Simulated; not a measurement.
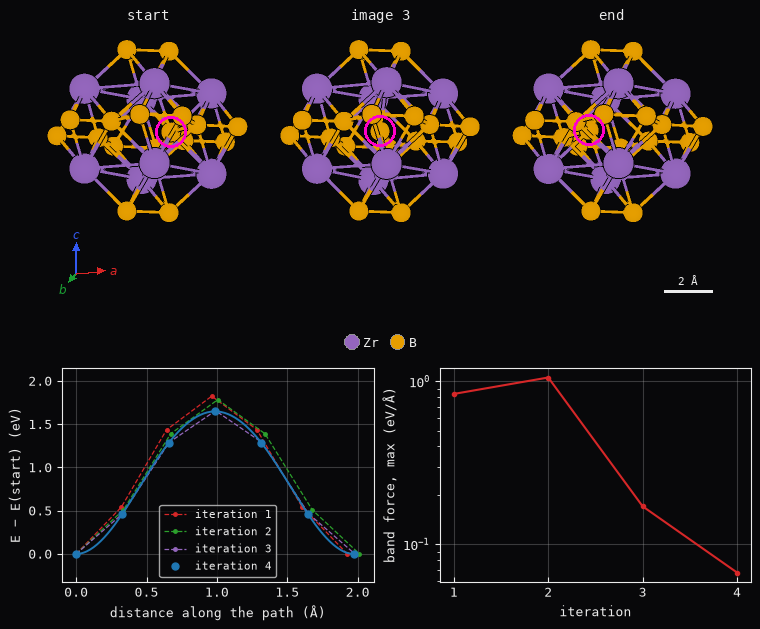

A search for the minimum-energy path of a defect cell of composition Zr8B15 with a B vacancy (23 atoms in the cell) by the nudged elastic band. Images are numbered from 0 (start) to 6 (end). The plot follows the band through its iterations. A ball-and-stick model of the atoms within 4.0 Å of the middle of the path, seen from a free direction. The moving atom is ringed, with any periodic copies. Bonds to atoms that aren't drawn are left out.

These are results of DFT, PAW plane waves, LDA, not measurements. Set-up: plane-wave cutoff 420 eV; k-point mesh 3 × 3 × 2; Fermi-Dirac smearing 0.1 eV; 5 movable images; climbing image; force threshold 0.1 eV/Å; iteration limit 40.

Question: How did the profile develop, and is the result final?

Answer: The run is converged, with reservations. The band converged in 4 iterations. The largest component of the band force went from 0.84 to 0.067 eV/Å. The climbing image converged on the top of the path. Its curvatures weren't checked. The force threshold of 0.1 eV/Å is loose, so the barrier is approximate. The first iteration put the highest image at 1.82 eV. The two ends have the same energy, and the highest point, image 3, lies 1.65 eV above the start.

Limits of the set-up: the k-point mesh may be coarse for a cell with partly filled bands; the periodic images lie only 6.3 Å apart, so the values are limited by the cell's size.

Time and hardware: the run behind this (23 atoms in its input) needed 3.8 min of wall time on 4 threads of Intel Xeon Platinum 8259CL (Skylake/Cascade Lake), with a peak memory of 1.5 GiB. Command: `dft run input.yaml --threads 4 --pin off --max-ram 8192MiB --backend cpu --events-out ev --progress --plain --runs-dir out`. The host was shared, so the time is rough. The program was a development build.
